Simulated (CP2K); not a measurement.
CaMn₂P₂

Input

```
&GLOBAL
  PROJECT camn2p2_scf
  RUN_TYPE ENERGY_FORCE
  PRINT_LEVEL LOW
&END GLOBAL
&FORCE_EVAL
  METHOD QS
  STRESS_TENSOR ANALYTICAL
  &DFT
    BASIS_SET_FILE_NAME BASIS_MOLOPT
    BASIS_SET_FILE_NAME BASIS_MOLOPT_UZH
    POTENTIAL_FILE_NAME GTH_POTENTIALS
    UKS T
    MULTIPLICITY 9
    &MGRID
      CUTOFF 500
      REL_CUTOFF 60
      NGRIDS 4
    &END MGRID
    &QS
      METHOD GPW
      EPS_DEFAULT 1.0E-9
    &END QS
    &KPOINTS
      SCHEME MONKHORST-PACK 8 8 4
      GAMMA_CENTERED T
      SYMMETRY T
      SYMMETRY_BACKEND SPGLIB
    &END KPOINTS
    &SCF
      SCF_GUESS ATOMIC
      EPS_SCF 1.0E-6
      MAX_SCF 150
      ADDED_MOS 22 30
      CHOLESKY OFF
      EPS_EIGVAL 1.0E-7
      &DIAGONALIZATION ON
        ALGORITHM STANDARD
      &END DIAGONALIZATION
      &MIXING ON
        METHOD PULAY_MIXING
        ALPHA 0.4
        BETA 1.5
        NBUFFER 6
      &END MIXING
      &SMEAR ON
        METHOD FERMI_DIRAC
        ELECTRONIC_TEMPERATURE [K] 580.226
      &END SMEAR
    &END SCF
    &XC
      &XC_FUNCTIONAL PBE
      &END XC_FUNCTIONAL
    &END XC
    &PRINT
      &KPOINTS ON
      &END KPOINTS
      &MULLIKEN ON
      &END MULLIKEN
      &MO ON
        ENERGIES T
        OCCUPATION_NUMBERS T
        &EACH
          QS_SCF 0
        &END EACH
        ADD_LAST NUMERIC
      &END MO
      &E_DENSITY_CUBE ON
        STRIDE 2
      &END E_DENSITY_CUBE
      &V_HARTREE_CUBE ON
        STRIDE 2
      &END V_HARTREE_CUBE
      &ELF_CUBE ON
        STRIDE 2
      &END ELF_CUBE
    &END PRINT
  &END DFT
  &SUBSYS
    &CELL
      ABC 3.7945547274 3.7945547274 6.7817440000
      ALPHA_BETA_GAMMA 90.0000000000 90.0000000000 119.9999999998
      PERIODIC XYZ
    &END CELL
    &COORD
      SCALED
      Mn  0.6718880000 0.3443180000 0.3899790000
      Mn  0.3355240000 0.6698560000 0.6176050000
      Ca  0.0040740000 0.0006670000 0.0044010000
      P   0.3257790000 0.6530330000 0.2796830000
      P   0.6519630000 0.3259470000 0.7185600000
    &END COORD
    &KIND Mn
      BASIS_SET DZVP-MOLOPT-SR-GTH-q15
      POTENTIAL GTH-PBE-q15
      MAGNETIZATION 4.0
    &END KIND
    &KIND Ca
      BASIS_SET DZVP-MOLOPT-PBE-GTH-q10
      POTENTIAL GTH-PBE-q10
      POTENTIAL_FILE_NAME POTENTIAL_UZH
    &END KIND
    &KIND P
      BASIS_SET DZVP-MOLOPT-PBE-GTH-q5
      POTENTIAL GTH-PBE-q5
      POTENTIAL_FILE_NAME POTENTIAL_UZH
    &END KIND
    &PRINT
      &ATOMIC_COORDINATES ON
      &END ATOMIC_COORDINATES
      &CELL ON
      &END CELL
    &END PRINT
  &END SUBSYS
  &PRINT
    &FORCES ON
    &END FORCES
    &STRESS_TENSOR ON
    &END STRESS_TENSOR
  &END PRINT
&END FORCE_EVAL
```

Run with:

```sh
OMP_NUM_THREADS=1 cp2k.psmp -i camn2p2_scf.inp -o camn2p2_scf.out
```

Below, planes, directions and counts refer to the conventional cell (a = 3.79 Å, b = 3.79 Å, c = 6.78 Å, α = 90.00°, β = 90.00°, γ = 120.00°).

Space group P1; a structure from a database of computed crystals, not necessarily the ambient phase; changed on purpose from its base cell (atoms moved at random by about 0.05 A; method = GPW); not relaxed (largest force 0.8 eV/Å); spin-polarised.

The calculation used CP2K, Kohn-Sham DFT of a periodic cell, PBE, GTH-PBE with UZH-DZVP basis (short-range sets on d metals).

In a pseudopotential calculation such maps are meaningful between the atoms, not at the nuclei.

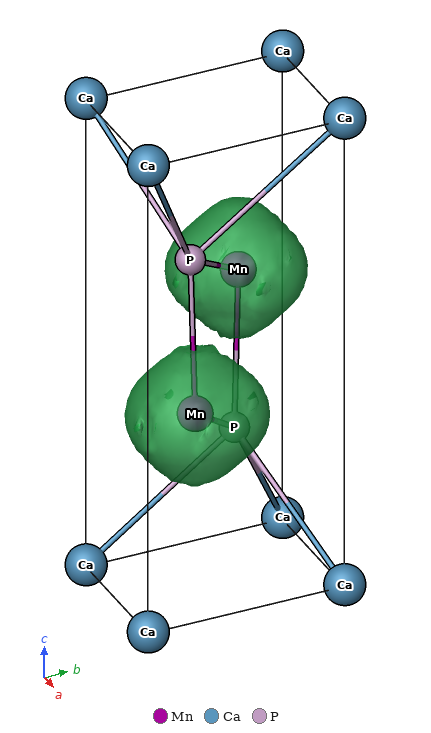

Figure 1. Isosurfaces of the magnetisation density (up minus down) at +0.1 (green) and −0.1 e/Å³ (red), seen slightly off an axis. Sticks mark near contacts.

Question: Which atoms carry the moments, and with what signs?

Answer: The spin density sits on Mn: +2.5 μB and +2.3 μB in one cell of 5 atoms, with smaller moments on other sites: P (up to −0.22 μB): parallel moments (a ferromagnetic arrangement) in this solution. The cell of the calculation (5 atoms) carries 4.4 μB of net spin moment. Only one sign reaches the isovalue.

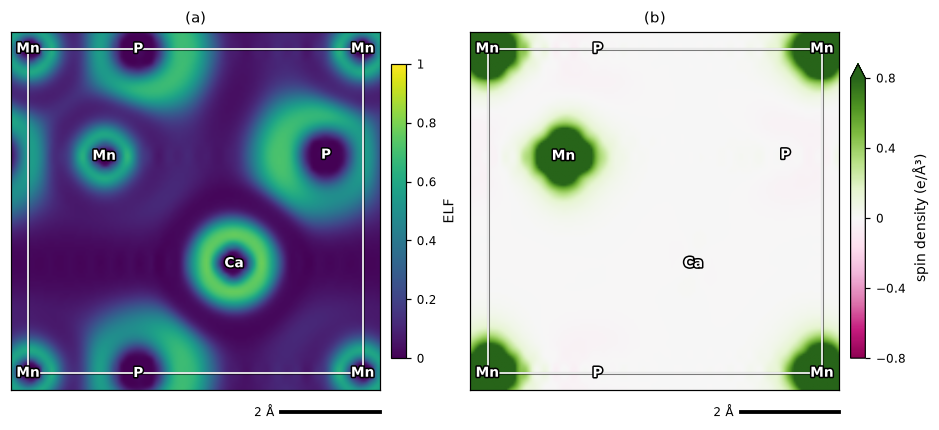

Figure 2. (a) ELF of the up spins; (b) magnetisation density (up minus down) on the (110) plane of the conventional cell.

Question: What do the fields say about this system?

Answer: Atoms in the plane: Mn, Ca and P. Mn–P (2.23 Å): the ELF peaks at about 0.55 in the valence shell of P, 0.8 Å from its nucleus, and is about 0.25 at the midpoint. Mn–P (2.28 Å): the ELF peaks at about 0.60 in the valence shell of P, 0.8 Å from its nucleus, and is about 0.25 at the midpoint. Ca–P (2.89 Å): the ELF peaks at about 0.65 in the valence shell of P, 0.9 Å from its nucleus, and is about 0.10 at the midpoint. Ca–P (2.95 Å): the ELF peaks at about 0.65 in the valence shell of P, 0.9 Å from its nucleus, and drops to about 0 between the two atoms. The features right at Mn and Ca lie inside the core regions, where the map follows smoothed inner orbitals and isn't to be read closely.

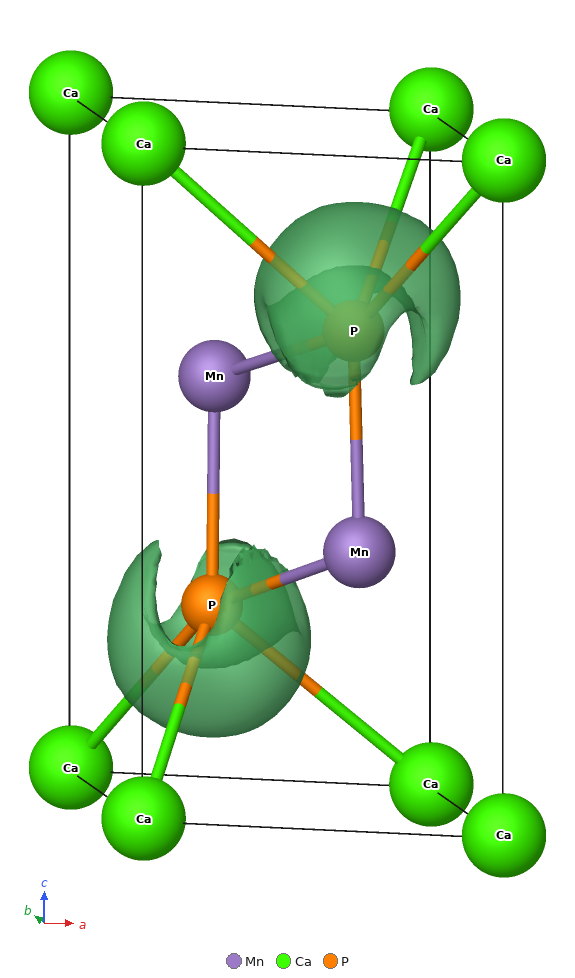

Figure 3. Isosurface of the electron localisation function of the up spins at 0.55 (green), seen at an oblique angle. Core shells and regions of very low density are left out. Sticks mark near contacts.

Question: Describe the localisation domains.

Answer: The surface consists of two regions wrapped around P (the valence shell of each), counted in one cell of 5 atoms. Regions shared between cells count once. Profiles from the grid: Ca–P (2.84 Å): the ELF peaks at about 0.60 in the valence shell of P, 0.9 Å from its nucleus, and is about 0.10 at the midpoint.

Run time: the PBE single point behind this (5 atoms in its input) took 5.7 min of wall time on one thread of Arm Neoverse V1. The host was shared with other jobs, which can slow a run.
